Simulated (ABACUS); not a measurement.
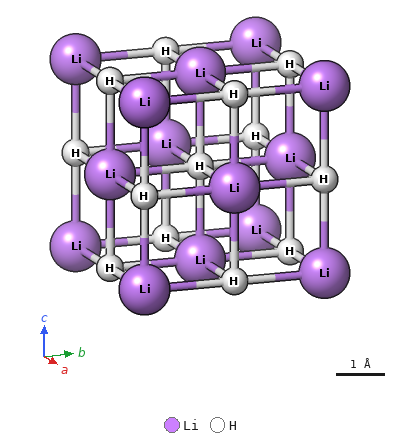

*The structure as given in the input (ball-and-stick view of the cell 4 times as large as that of the calculation, set on its symmetry axes, seen slightly off an axis).*

# Run report: LiH, band-structure run

The run: band-structure run of LiH (Fm-3m, 2 atoms in the cell). Method and program: Kohn-Sham DFT of a periodic cell, PBE, PseudoDojo NC SR 0.5 PBE stringent, no spin polarisation (ABACUS 3.10.1).

The structure derives from an entry of the Crystallography Open Database. It belongs to a series of runs on one base structure; here: bands on the converged density.

Input:
```
INPUT_PARAMETERS
suffix              LiH
calculation         nscf
basis_type          lcao
pseudo_dir          ./
orbital_dir         ./
symmetry            -1
dft_functional      pbe
ecutwfc             100.0
pseudo_rcut         10
nspin               1
nbands              11
ks_solver           genelpa
smearing_method     fd
smearing_sigma      0.00367493
scf_thr             1e-07
scf_nmax            100
mixing_type         broyden
mixing_beta         0.7
init_chg            file
out_band            1
```

File STRU:
```
ATOMIC_SPECIES
Li 6.9400 Li.upf
H 1.0080 H.upf

NUMERICAL_ORBITAL
Li_confined-atom_8au_3s1p.orb
H_confined-atom_6au_2s1p.orb

LATTICE_CONSTANT
1.8897261246

LATTICE_VECTORS
0.0000000000 2.0367500000 2.0367500000
2.0367500000 0.0000000000 2.0367500000
2.0367500000 2.0367500000 0.0000000000

ATOMIC_POSITIONS
Direct

Li
0.0
1
0.0000000000 0.0000000000 0.0000000000 1 1 1

H
0.0
1
0.5000000000 0.5000000000 0.5000000000 1 1 1
```

File KPT:
```
K_POINTS
12
Line
0.00000000 0.00000000 0.00000000 10 // G
0.50000000 0.00000000 0.50000000 10 // X
0.50000000 0.25000000 0.75000000 10 // W
0.37500000 0.37500000 0.75000000 10 // K
0.00000000 0.00000000 0.00000000 10 // G
0.50000000 0.50000000 0.50000000 10 // L
0.62500000 0.25000000 0.62500000 10 // U
0.50000000 0.25000000 0.75000000 10 // W
0.50000000 0.50000000 0.50000000 10 // L
0.37500000 0.37500000 0.75000000 1 // K
0.62500000 0.25000000 0.62500000 10 // U
0.50000000 0.00000000 0.50000000 1 // X
```

Command:
```bash
OMP_NUM_THREADS=1 mpirun -np 4 abacus > log
```

Output:
```
ABACUS v3.10.1

               Atomic-orbital Based Ab-initio Computation at UStc

 ------------------------------------------------------------------------------------

 READING GENERAL INFORMATION
                           global_out_dir = OUT.LiH/
                           global_in_card = INPUT
                               pseudo_dir = ./
                              orbital_dir = ./
                                    DSIZE = 4
                                    GSIZE = 1

 READING UNITCELL INFORMATION
                                    ntype = 2
                  lattice constant (Bohr) = 1.88973
              lattice constant (Angstrom) = 1

 READING ATOM TYPE 1
                               atom label = Li
                      L=0, number of zeta = 3
                      L=1, number of zeta = 1
             number of atom for this type = 1

 READING ATOM TYPE 2
                               atom label = H
                      L=0, number of zeta = 2
                      L=1, number of zeta = 1
             number of atom for this type = 1

                        TOTAL ATOM NUMBER = 2
DIRECT COORDINATES
    atom                   x                   y                   z     mag                  vx                  vy                  vz
taud_Li1            0.0000000000        0.0000000000        0.0000000000  0.0000        0.0000000000        0.0000000000        0.0000000000
taud_H1            0.5000000000        0.5000000000        0.5000000000  0.0000        0.0000000000        0.0000000000        0.0000000000

                          Volume (Bohr^3) = 114.035
                             Volume (A^3) = 16.8983

 Lattice vectors: (Cartesian coordinate: in unit of a_0)
                   +0            +2.03675            +2.03675
             +2.03675                  +0            +2.03675
             +2.03675            +2.03675                  +0
 Reciprocal vectors: (Cartesian coordinate: in unit of 2 pi/a_0)
            -0.245489           +0.245489           +0.245489
            +0.245489           -0.245489           +0.245489
            +0.245489           +0.245489           -0.245489
 The esolver type has been set to : ksdft_lcao

                PAO radial cut off (Bohr) = 10

 Read in pseudopotential file is Li.upf
                     pseudopotential type = NC
          exchange-correlation functional = PBE
                 nonlocal core correction = 0
                        valence electrons = 3
                                     lmax = 1
                           number of zeta = 2
                     number of projectors = 4
                           L of projector = 0
                           L of projector = 0
                           L of projector = 1
                           L of projector = 1
                PAO radial cut off (Bohr) = 10

 Read in pseudopotential file is H.upf
                     pseudopotential type = NC
          exchange-correlation functional = PBE
                 nonlocal core correction = 0
                        valence electrons = 1
                                     lmax = 1
                           number of zeta = 1
                     number of projectors = 3
                           L of projector = 0
                           L of projector = 0
                           L of projector = 1
     initial pseudo atomic orbital number = 3

 SETUP THE ELECTRONS NUMBER
            electron number of element Li = 3
      total electron number of element Li = 3
             electron number of element H = 1
       total electron number of element H = 1
            AUTOSET number of electrons:  = 4
                           occupied bands = 2
                                   NLOCAL = 11
                                   NBANDS = 11
                                   NBANDS = 11
                                   NLOCAL = 11

%%%%%%%%%%%%%%%%%%%%%%%%%%%%%%%%%%%%%%%%%%%%%%%%%%%%%%%%%%%%%%%%%%%%%%%%%%%%%%%%%%%%%%%%%%%%%%%%%%%%%%%%%%
 Warning: the number of valence electrons in pseudopotential > 1 for Li: [He] 2s1
 Pseudopotentials with additional electrons can yield (more) accurate outcomes, but may be less efficient.
 If you're confident that your chosen pseudopotential is appropriate, you can safely ignore this warning.
%%%%%%%%%%%%%%%%%%%%%%%%%%%%%%%%%%%%%%%%%%%%%%%%%%%%%%%%%%%%%%%%%%%%%%%%%%%%%%%%%%%%%%%%%%%%%%%%%%%%%%%%%%

 SETUP THE PLANE WAVE BASIS
 energy cutoff for charge/potential (unit:Ry) = 400
            fft grid for charge/potential = [ 36, 36, 36 ]
                        fft grid division = [ 3, 3, 3 ]
        big fft grid for charge/potential = [ 12, 12, 12 ]
                                     nbxx = 432
                                     nrxx = 11664

 SETUP PLANE WAVES FOR CHARGE/POTENTIAL
                    number of plane waves = 15473
                         number of sticks = 823

 PARALLEL PW FOR CHARGE/POTENTIAL
     PROC   COLUMNS(POT)             PW
        1            206           3868
        2            206           3869
        3            206           3868
        4            205           3868
 --------------- sum -------------------
        4            823          15473
                            number of |g| = 202
                                  max |g| = 36.1589
                                  min |g| = 0.180795

----------- Double Check Mixing Parameters Begin ------------
mixing_type: broyden
mixing_beta: 0.7
mixing_gg0: 1
mixing_gg0_min: 0.1
mixing_ndim: 8
----------- Double Check Mixing Parameters End ------------

 SETUP K-POINTS
                                    nspin = 1
                                   nkstot = 102
K-POINTS DIRECT COORDINATES
 KPOINTS    DIRECT_X    DIRECT_Y    DIRECT_Z  WEIGHT
       1  0.00000000  0.00000000  0.00000000  1.0000
       2  0.05000000  0.00000000  0.05000000  1.0000
       3  0.10000000  0.00000000  0.10000000  1.0000
       4  0.15000000  0.00000000  0.15000000  1.0000
       5  0.20000000  0.00000000  0.20000000  1.0000
       6  0.25000000  0.00000000  0.25000000  1.0000
       7  0.30000000  0.00000000  0.30000000  1.0000
       8  0.35000000  0.00000000  0.35000000  1.0000
       9  0.40000000  0.00000000  0.40000000  1.0000
      10  0.45000000  0.00000000  0.45000000  1.0000
      11  0.50000000  0.00000000  0.50000000  1.0000
      12  0.50000000  0.02500000  0.52500000  1.0000
      13  0.50000000  0.05000000  0.55000000  1.0000
      14  0.50000000  0.07500000  0.57500000  1.0000
      15  0.50000000  0.10000000  0.60000000  1.0000
      16  0.50000000  0.12500000  0.62500000  1.0000
      17  0.50000000  0.15000000  0.65000000  1.0000
      18  0.50000000  0.17500000  0.67500000  1.0000
      19  0.50000000  0.20000000  0.70000000  1.0000
      20  0.50000000  0.22500000  0.72500000  1.0000
      21  0.50000000  0.25000000  0.75000000  1.0000
      22  0.48750000  0.26250000  0.75000000  1.0000
      23  0.47500000  0.27500000  0.75000000  1.0000
      24  0.46250000  0.28750000  0.75000000  1.0000
      25  0.45000000  0.30000000  0.75000000  1.0000
      26  0.43750000  0.31250000  0.75000000  1.0000
      27  0.42500000  0.32500000  0.75000000  1.0000
      28  0.41250000  0.33750000  0.75000000  1.0000
      29  0.40000000  0.35000000  0.75000000  1.0000
      30  0.38750000  0.36250000  0.75000000  1.0000
[... 72 further k points ...]

           k-point number in this process = 102
       minimum distributed K point number = 102

[... K-POINTS CARTESIAN COORDINATES: 102 rows ...]

[... K-POINTS DIRECT COORDINATES: 102 rows ...]

 SETUP PLANE WAVES FOR WAVE FUNCTIONS
     energy cutoff for wavefunc (unit:Ry) = 100
              fft grid for wave functions = [ 36, 36, 36 ]
                    number of plane waves = 2445
                         number of sticks = 241

 PARALLEL PW FOR WAVE FUNCTIONS
     PROC   COLUMNS(POT)             PW
        1             60            611
        2             61            613
        3             60            611
        4             60            610
 --------------- sum -------------------
        4            241           2445

 SET NONLOCAL PSEUDOPOTENTIAL PROJECTORS
 SET NONLOCAL PSEUDOPOTENTIAL PROJECTORS
 max number of nonlocal projetors among all species is 4

 -------------------------------------------
 NONSELF-CONSISTENT
 -------------------------------------------

 SETUP SEARCHING RADIUS FOR PROGRAM TO SEARCH ADJACENT ATOMS
                  longest orb rcut (Bohr) = 8
   longest nonlocal projector rcut (Bohr) = 1.22
                     search radius (Bohr) = 18.4
              searching radius is (Bohr)) = 18.4
         searching radius unit is (Bohr)) = 1.89
                         PeriodicBoundary = 1
                        Radius(unit:lat0) = 9.76
                                   glayer = [ 6, 6, 6 ]
                             glayer_minus = [ 5, 5, 5 ]

Find the coordinate range of the input atom(unit:lat0).
                                  min_tau = [ -20.4, -20.4, -20.4 ]
                                  max_tau = [ 22.4, 22.4, 22.4 ]
                                BoxNumber = [ 11, 11, 11 ]

 SETUP EXTENDED REAL SPACE GRID FOR GRID INTEGRATION
                          real space grid = [ 36, 36, 36 ]
                 big cell numbers in grid = [ 12, 12, 12 ]
             meshcell numbers in big cell = [ 3, 3, 3 ]
                        extended fft grid = [ 22, 22, 22 ]
                dimension of extened grid = [ 57, 57, 57 ]
                            UnitCellTotal = 125
              Atom number in sub-FFT-grid = 2
    Local orbitals number in sub-FFT-grid = 11
                                ParaV.nnr = 4464
                                 init_chg = file
 try to read charge from file
 Read in the charge density: OUT.LiH//LiH-CHARGE-DENSITY.restart

 LCAO ALGORITHM --------------- ION=   1  ELEC=   1--------------------------------
[... levels at 102 k points of this process ...]

 Density error is 0.00000000000
----------------------------------------------------------
     Energy           Rydberg                 eV
----------------------------------------------------------
 E_KohnSham     -15.7529278568       -214.3295790356
 E_KS(sigma->0) -15.7529278568       -214.3295790356
 E_Harris       -15.7529278568       -214.3295790356
 E_band         -6.6355269046        -90.2809751352
 E_one_elec     -8.2424402052        -112.1441522144
 E_Hartree      3.5191332148         47.8802637425
 E_xc           -4.2241670553        -57.4727412563
 E_Ewald        -6.8054538112        -92.5929493075
 E_entropy(-TS) -0.0000000000        -0.0000000000
 E_descf        0.0000000000         0.0000000000
 E_exx          0.0000000000         0.0000000000
 E_Fermi        0.1448806538         1.9712024219
----------------------------------------------------------

 charge density convergence is achieved
 final etot is -214.32957904 eV
 EFERMI = 1.9712024219 eV

 STATE ENERGY(eV) AND OCCUPATIONS    NSPIN == 1
 1/102 kpoint (Cartesian) = 0.0000 0.0000 0.0000 (481 pws)
       1       -43.9376      0.0196078
       2       -4.86338      0.0196078
       3        16.2795        0.00000
       4        17.9309        0.00000
       5        17.9309        0.00000
       6        17.9309        0.00000
       7        29.4290        0.00000
       8        29.4290        0.00000
       9        29.4290        0.00000
      10        59.2489        0.00000
      11        101.273        0.00000

 2/102 kpoint (Cartesian) = 0.0000 0.024549 0.0000 (483 pws)
       1       -43.9363      0.0196078
       2       -4.80537      0.0196078
       3        15.8503        0.00000
       4        17.5918        0.00000
       5        17.5918        0.00000
       6        18.2874        0.00000
       7        28.5297        0.00000
       8        29.5114        0.00000
       9        29.5114        0.00000
      10        58.0746        0.00000
      11        92.8543        0.00000

 3/102 kpoint (Cartesian) = 0.0000 0.049098 0.0000 (485 pws)
       1       -43.9327      0.0196078
       2       -4.62968      0.0196078
       3        14.9680        0.00000
       4        16.7033        0.00000
       5        16.7033        0.00000
       6        18.8106        0.00000
       7        26.7130        0.00000
       8        29.7709        0.00000
       9        29.7709        0.00000
      10        54.9047        0.00000
      11        80.2334        0.00000

 4/102 kpoint (Cartesian) = 0.0000 0.073647 0.0000 (489 pws)
       1       -43.9271      0.0196078
       2       -4.33280      0.0196078
       3        13.8128        0.00000
       4        15.5469        0.00000
       5        15.5469        0.00000
       6        18.9220        0.00000
       7        25.6039        0.00000
       8        30.2260        0.00000
       9        30.2260        0.00000
      10        51.2029        0.00000
      11        72.2216        0.00000

 5/102 kpoint (Cartesian) = 0.0000 0.098196 0.0000 (489 pws)
       1       -43.9200      0.0196078
       2       -3.91113      0.0196078
       3        12.3492        0.00000
       4        14.3756        0.00000
       5        14.3756        0.00000
       6        18.5190        0.00000
       7        25.9301        0.00000
       8        30.8788        0.00000
       9        30.8788        0.00000
      10        48.1525        0.00000
      11        67.1499        0.00000

 6/102 kpoint (Cartesian) = 0.0000 0.12274 0.0000 (489 pws)
       1       -43.9122      0.0196078
       2       -3.36156      0.0196078
       3        10.6353    1.08831e-77
       4        13.3343        0.00000
       5        13.3343        0.00000
       6        18.0316        0.00000
       7        27.2690        0.00000
       8        31.7086        0.00000
       9        31.7086        0.00000
      10        46.1396        0.00000
      11        63.0403        0.00000

[... levels at 96 further k points ...]

 --------------------------------------------
 !FINAL_ETOT_IS -214.3295790355950 eV
 --------------------------------------------

 Output bands in file: OUT.LiH/BANDS_1.dat
```

Standard output:
```
ABACUS v3.10.1

               Atomic-orbital Based Ab-initio Computation at UStc

%%%%%%%%%%%%%%%%%%%%%%%%%%%%%%%%%%%%%%%%%%%%%%%%%%%%%%%%%%%%%%%%%%%%%%%%%%%%%%%%%%%%%%%%%%%%%%%%%%%%%%%%%
 Warning: the number of valence electrons in pseudopotential > 1 for Li: [He] 2s1
 Pseudopotentials with additional electrons can yield (more) accurate outcomes, but may be less efficient.
 If you're confident that your chosen pseudopotential is appropriate, you can safely ignore this warning.
%%%%%%%%%%%%%%%%%%%%%%%%%%%%%%%%%%%%%%%%%%%%%%%%%%%%%%%%%%%%%%%%%%%%%%%%%%%%%%%%%%%%%%%%%%%%%%%%%%%%%%%%%

 UNIFORM GRID DIM        : 36 * 36 * 36
 UNIFORM GRID DIM(BIG)   : 12 * 12 * 12
 ---------------------------------------------------------
 ---------------------------------------------------------
 SPIN    KPOINTS         PROCESSORS  THREADS     NBASE
 1       102             4           4           11
 ---------------------------------------------------------
 Use Systematically Improvable Atomic bases
 ---------------------------------------------------------
 ELEMENT ORBITALS        NBASE       NATOM       XC
 Li      3s1p-8au        6           1
 H       2s1p-6au        5           1
 ---------------------------------------------------------
 Initial plane wave basis and FFT box
 ---------------------------------------------------------
 -------------------------------------------
 NONSELF-CONSISTENT :
 -------------------------------------------
 START CHARGE      : file
 ITER       ETOT/eV          EDIFF/eV         DRHO     TIME/s
 GE1     -2.14329579e+02   0.00000000e+00   0.0000e+00   0.16
```

Key numbers:

```csv
quantity,value
outcome,converged
space group (tolerance 0.01 Å),Fm-3m (225)
electrons treated,4
Fermi energy of the self-consistent step,1.403 eV
gap on the band path,2.99 eV
hardware,"4 threads of Intel Xeon (Sapphire Rapids), 16 GiB of memory available, shared host"
wall time,0.65 s (CPU time 1.6 s)
peak memory,0.36 GiB
```

Remarks:

Points of doubt noted for this run: home made orbitals.
